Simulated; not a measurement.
## What a change does: single-point calculation on SnO₂

System: SnO₂ (Pbcn, 12 atoms in the cell).
Method of run A: DFT PBE, scalar-relativistic, plane waves, PAW, PAW set soft_1, no spin polarisation.

The structure derives from a Materials Project entry. Text and figures count atoms from 1; the logs count them from 0 in places.

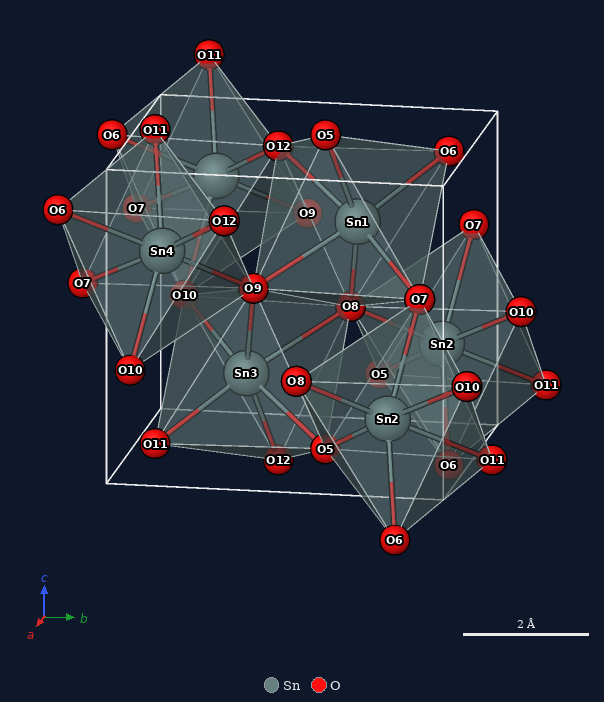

Figure 1. The structure as given in the input (polyhedral view of the cell of the calculation, seen slightly off an axis; polyhedra are completed across the faces of the cell; atoms are numbered from 1 in the order of the input).

### The input, run A
```yaml
crystal:
  lattice:
    - [4.7218144897, 0.0, 0.0]
    - [0.0, 5.5147285859, 0.0]
    - [0.0, 0.0, 5.2295884124]
  atoms:
    - { symbol: Sn, position: [0.5, 0.6651654903, 0.75] }
    - { symbol: Sn, position: [0.0, 0.8348345097, 0.25] }
    - { symbol: Sn, position: [0.5, 0.3348345097, 0.25] }
    - { symbol: Sn, position: [0.0, 0.1651654903, 0.75] }
    - { symbol: O, position: [0.7301204269, 0.6070551965, 0.0781681516] }
    - { symbol: O, position: [0.2301204269, 0.8929448035, 0.9218318484] }
    - { symbol: O, position: [0.7698795731, 0.8929448035, 0.5781681516] }
    - { symbol: O, position: [0.2698795731, 0.6070551965, 0.4218318484] }
    - { symbol: O, position: [0.7301204269, 0.3929448035, 0.5781681516] }
    - { symbol: O, position: [0.2301204269, 0.1070551965, 0.4218318484] }
    - { symbol: O, position: [0.7698795731, 0.1070551965, 0.0781681516] }
    - { symbol: O, position: [0.2698795731, 0.3929448035, 0.9218318484] }
basis:
  ecutwfc: 520.0
kpoints:
  mp_grid: { grid: [6, 6, 6] }
hamiltonian:
  xc: pbe
  pseudopotentials: { kind: paw, paw: { folder: soft_1 } }
scf:
  occupations: { method: gaussian, width: 0.05 }
output:
  forces: true
  stress: true
  eigenvalues: true
```

Command:
```bash
dft run input.yaml --threads 4 --pin off --max-ram 8192MiB --backend cpu --events-out ev --progress --plain --runs-dir out
```

Hardware: 4 threads of Intel Xeon (Sapphire Rapids), 32 GiB of memory available, shared host.

### Output, shortened to warnings, some set-up lines, iterations and results (run A)
```
Basis set: ecut = 520 eV, 3691 PW (Γ), exchange–correlation on 72×90×80 points (8 copies of the dense FFT grid, shifted against one another)
Symmetry: 8 space group operations
k-points: 64 of 216
Initial density: superposition of atomic densities (chi_scale 0.1, normalization cell, long waves kept (reshape's long-wave potential 0.00 eV rms))
[...]
SCF iter   1: F=—  HF=-28637.227952 eV  |F-HF|=—  |Δ(HF+E_count)|=         —  Δρ=8.58e-2  dr2=7.97e0  ethr=3.10e-3  ⟨swp⟩=6.1  Hψ=17415  notcnv=0  defer=29
SCF iter   2: F=—  HF=-28635.477399 eV  |F-HF|=—  |Δ(HF+E_count)|=    1.75e0  Δρ=3.84e-2  dr2=1.06e0  ethr=3.10e-3  ⟨swp⟩=2.1  Hψ=6965  notcnv=0  defer=492
SCF iter   3: F=—  HF=-28635.383334 eV  |F-HF|=—  |Δ(HF+E_count)|=   9.41e-2  Δρ=1.42e-2  dr2=1.59e-1  ethr=1.02e-3  ⟨swp⟩=3.0  Hψ=5160  notcnv=0  defer=492
SCF iter   4: F=—  HF=-28635.405178 eV  |F-HF|=—  |Δ(HF+E_count)|=   2.18e-2  Δρ=1.94e-3  dr2=5.48e-3  ethr=1.52e-4  ⟨swp⟩=3.0  Hψ=5928  notcnv=0  defer=492
SCF iter   5: F=—  HF=-28635.408916 eV  |F-HF|=—  |Δ(HF+E_count)|=   3.74e-3  Δρ=7.49e-4  dr2=6.06e-4  ethr=5.27e-6  ⟨swp⟩=2.0  Hψ=6746  notcnv=0  defer=300
SCF iter   6: F=—  HF=-28635.409681 eV  |F-HF|=—  |Δ(HF+E_count)|=   7.65e-4  Δρ=1.00e-4  dr2=1.24e-5  ethr=5.82e-7  ⟨swp⟩=2.0  Hψ=5652  notcnv=0  defer=300
SCF iter   7: F=—  HF=-28635.409678 eV  |F-HF|=—  |Δ(HF+E_count)|=   3.16e-6  Δρ=1.93e-5  dr2=4.97e-7  ethr=1.20e-8  ⟨swp⟩=2.6  Hψ=6962  notcnv=0  defer=300
SCF iter   8: F=-28635.409679 eV  HF=-28635.409679 eV  |F-HF|=2.75e-8  |Δ(HF+E_count)|=   8.30e-7  Δρ=3.91e-6  dr2=2.15e-8  ethr=9.62e-11  ⟨swp⟩=13.6  Hψ=20493  notcnv=0
SCF 1 converged in 8 iterations: F = -28635.409679 eV  dr2 = 2.15e-8
SCF converged after 8 iterations
Free energy (F): -28635.409679 eV
Harris-Foulkes:  -28635.409679 eV  (|F-HF|=2.75e-8)
Internal energy: -28635.409679 eV  (E = F + TS)
E sigma→0 (E₀):  -28635.409679 eV
Fermi energy:    11.003323 eV
--- Per-component energies (eV) ---
  E_band       = -141.905400
  E_kinetic    = 2049.142988
  E_local      = -6010.651594  (includes V_loc(G=0)·N_el)
  E_nonlocal   = 1005.933288
  E_hartree    = 2769.670539
  E_xc         = -1075.436042
  E_vxc        = -1053.101053  (∫ρ·V_xc dr)
  E_paw        = -18803.943513  (= ΣΔE_a)
  E_vpaw       = -1672.572921  (= ΣTr[D̂ρ^β])
  E_aug_tail   = 0.002114  (compensation charges beyond the density's cutoff)
  E_ewald      = -8570.127459
  E_smearing   = -0.000000  (= −TS)
  E_closure    = -0.000000  (closes the sum)
  Σ components = -28635.409679   (vs F -28635.409679, Δ=0.00e0)
--- Forces (eV/Å), atoms counted from 1 ---
  atom   1  Sn     0.00000000     0.31369081     0.00000000
  atom   2  Sn     0.00000000    -0.31369081     0.00000000
  atom   3  Sn     0.00000000    -0.31369081    -0.00000000
  atom   4  Sn     0.00000000     0.31369081    -0.00000000
  atom   5  O      0.11541513    -0.09707157    -0.14993862
  atom   6  O      0.11541513     0.09707157     0.14993862
  atom   7  O     -0.11541513     0.09707157    -0.14993862
  atom   8  O     -0.11541513    -0.09707157     0.14993862
  atom   9  O      0.11541513     0.09707157    -0.14993862
  atom  10  O      0.11541513    -0.09707157     0.14993862
  atom  11  O     -0.11541513    -0.09707157    -0.14993862
  atom  12  O     -0.11541513     0.09707157     0.14993862
  max |Σ_I F_I| component: 6.94e-17 eV/Å
--- Stress (GPa, compression-positive) ---
       16.142155       0.000000       0.000000
        0.000000      22.912022       0.000000
        0.000000       0.000000      16.209823
  P = ⅓ Tr σ = 18.4213 GPa (184.213 kbar)
```

For run B the input was changed thus:
```diff
-    - [4.7218144897, 0.0, 0.0]
-    - [0.0, 5.5147285859, 0.0]
-    - [0.0, 0.0, 5.2295884124]
+    - [5.0478927313, 0.0, 0.0]
+    - [0.0, 5.6642087459, 0.0]
+    - [0.0, 0.0, 5.5907324171]
```

How does run B compare with run A?

With the same functional and potentials, run B lies 7.7 meV per atom higher. The gap on the mesh goes from 1.83 to 0.10 eV. The pressure goes from 18.42 to −11.63 GPa. The largest force goes from 0.314 to 0.334 eV/Å. The volume per atom goes from 11.35 to 13.32 Å³. The number of SCF iterations is the same. The plane waves at Γ go from 3691 to 4307.

### Output, shortened to warnings, some set-up lines, iterations and results (run B)
```
Basis set: ecut = 520 eV, 4307 PW (Γ), exchange–correlation on 80×90×90 points (8 copies of the dense FFT grid, shifted against one another)
Symmetry: 8 space group operations
k-points: 64 of 216
Initial density: superposition of atomic densities (chi_scale 0.1, normalization cell, long waves kept (reshape's long-wave potential 0.01 eV rms))
[...]
SCF iter   1: F=—  HF=-28636.368624 eV  |F-HF|=—  |Δ(HF+E_count)|=         —  Δρ=6.71e-2  dr2=5.26e0  ethr=3.10e-3  ⟨swp⟩=5.8  Hψ=17778  notcnv=0  defer=57
SCF iter   2: F=—  HF=-28635.497288 eV  |F-HF|=—  |Δ(HF+E_count)|=   8.71e-1  Δρ=3.48e-2  dr2=1.44e0  ethr=3.10e-3  ⟨swp⟩=3.0  Hψ=8332  notcnv=0  defer=500
SCF iter   3: F=—  HF=-28635.302450 eV  |F-HF|=—  |Δ(HF+E_count)|=   1.95e-1  Δρ=4.93e-3  dr2=3.42e-2  ethr=1.39e-3  ⟨swp⟩=3.0  Hψ=7194  notcnv=0  defer=500
SCF iter   4: F=—  HF=-28635.315295 eV  |F-HF|=—  |Δ(HF+E_count)|=   1.28e-2  Δρ=9.68e-4  dr2=1.08e-3  ethr=3.29e-5  ⟨swp⟩=3.0  Hψ=7777  notcnv=0  defer=248
SCF iter   5: F=—  HF=-28635.317431 eV  |F-HF|=—  |Δ(HF+E_count)|=   2.14e-3  Δρ=1.97e-4  dr2=7.75e-5  ethr=1.04e-6  ⟨swp⟩=2.0  Hψ=5641  notcnv=0  defer=248
SCF iter   6: F=—  HF=-28635.317512 eV  |F-HF|=—  |Δ(HF+E_count)|=   8.08e-5  Δρ=5.70e-5  dr2=6.49e-6  ethr=7.45e-8  ⟨swp⟩=2.0  Hψ=5724  notcnv=0  defer=248
SCF iter   7: F=—  HF=-28635.317520 eV  |F-HF|=—  |Δ(HF+E_count)|=   8.27e-6  Δρ=1.09e-5  dr2=2.43e-7  ethr=6.24e-9  ⟨swp⟩=2.0  Hψ=5661  notcnv=0  defer=248
SCF iter   8: F=-28635.317521 eV  HF=-28635.317521 eV  |F-HF|=1.10e-8  |Δ(HF+E_count)|=   3.69e-7  Δρ=2.64e-6  dr2=1.03e-8  ethr=9.62e-11  ⟨swp⟩=12.5  Hψ=18545  notcnv=0
SCF 1 converged in 8 iterations: F = -28635.317521 eV  dr2 = 1.03e-8
SCF converged after 8 iterations
Free energy (F): -28635.317521 eV
Harris-Foulkes:  -28635.317521 eV  (|F-HF|=1.10e-8)
Internal energy: -28635.317279 eV  (E = F + TS)
E sigma→0 (E₀):  -28635.317400 eV
Entropy (-TS):   -0.000242 eV (-0.020 meV/atom)
Fermi energy:    7.923634 eV
--- Per-component energies (eV) ---
  E_band       = -381.629147
  E_kinetic    = 2007.643745
  E_local      = -6620.230221  (includes V_loc(G=0)·N_el)
  E_nonlocal   = 997.600809
  E_hartree    = 2966.135983
  E_xc         = -1065.136601
  E_vxc        = -1038.759279  (∫ρ·V_xc dr)
  E_paw        = -18793.570783  (= ΣΔE_a)
  E_vpaw       = -1660.160686  (= ΣTr[D̂ρ^β])
  E_aug_tail   = 0.001952  (compensation charges beyond the density's cutoff)
  E_ewald      = -8127.762163
  E_smearing   = -0.000242  (= −TS)
  E_closure    = -0.000000  (closes the sum)
  Σ components = -28635.317521   (vs F -28635.317521, Δ=0.00e0)
--- Forces (eV/Å), atoms counted from 1 ---
  atom   1  Sn     0.00000000    -0.13077458    -0.00000000
  atom   2  Sn     0.00000000     0.13077458     0.00000000
  atom   3  Sn     0.00000000     0.13077458    -0.00000000
  atom   4  Sn     0.00000000    -0.13077458     0.00000000
  atom   5  O     -0.32733628    -0.03689617    -0.05698556
  atom   6  O     -0.32733628     0.03689617     0.05698556
  atom   7  O      0.32733628     0.03689617    -0.05698556
  atom   8  O      0.32733628    -0.03689617     0.05698556
  atom   9  O     -0.32733628     0.03689617    -0.05698556
  atom  10  O     -0.32733628    -0.03689617     0.05698556
  atom  11  O      0.32733628    -0.03689617    -0.05698556
  atom  12  O      0.32733628     0.03689617     0.05698556
  max |Σ_I F_I| component: 0.00e0 eV/Å
--- Stress (GPa, compression-positive) ---
      -14.458521       0.000000       0.000000
        0.000000      -3.745986       0.000000
        0.000000       0.000000     -16.691066
  P = ⅓ Tr σ = -11.6319 GPa (-116.319 kbar)
```

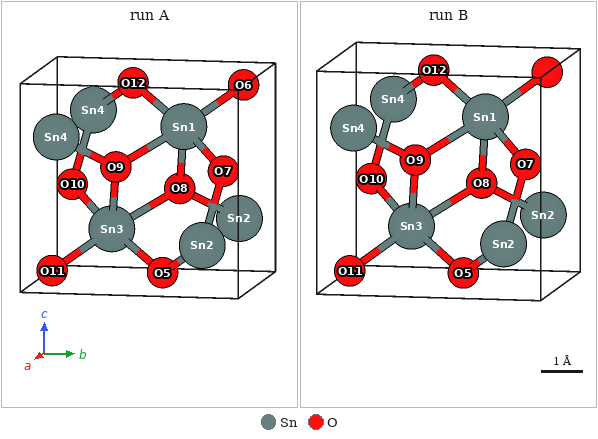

Figure 2. The two input geometries at one scale (ball-and-stick view of the cell of the calculation, seen slightly off an axis). No atom moves by more than 0.005 Å relative to the cell. Cell: a 4.722 → 5.048 Å (+6.9 %), b 5.515 → 5.664 Å (+2.7 %), c 5.230 → 5.591 Å (+6.9 %). Volume +17.4 %. Among the contacts that change: Sn1–O5 2.056 → 2.196 Å, Sn1–O6 2.002 → 2.108 Å, Sn1–O12 2.060 → 2.156 Å.

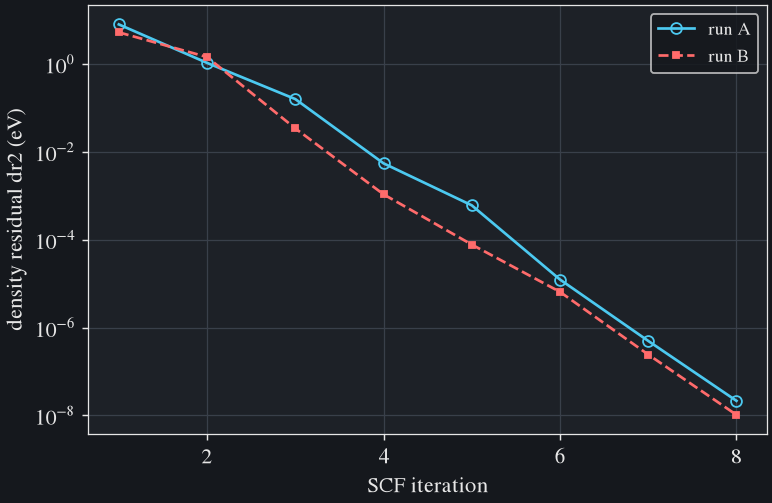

Figure 3. Convergence of the two runs: density residual dr2 against the SCF iteration. Run A takes 8 iterations in all, and run B takes 8.

### The two runs side by side

```tsv
quantity	run A	run B
outcome	converged	converged
free energy per atom (eV)	−2386.2841	−2386.2765
gap on the mesh (eV)	1.83	0.10
pressure (GPa)	18.42	−11.63
volume per atom (Å³)	11.35	13.32
largest force (eV/Å)	0.314	0.334
SCF iterations	8	8
irreducible k-points	64	64
plane waves at Γ	3691	4307
wall time (shared host)	7.8 s	8.2 s
```

For run A: The cell is under a pressure of 18.4 GPa at this level, so it is not at its volume of zero pressure.
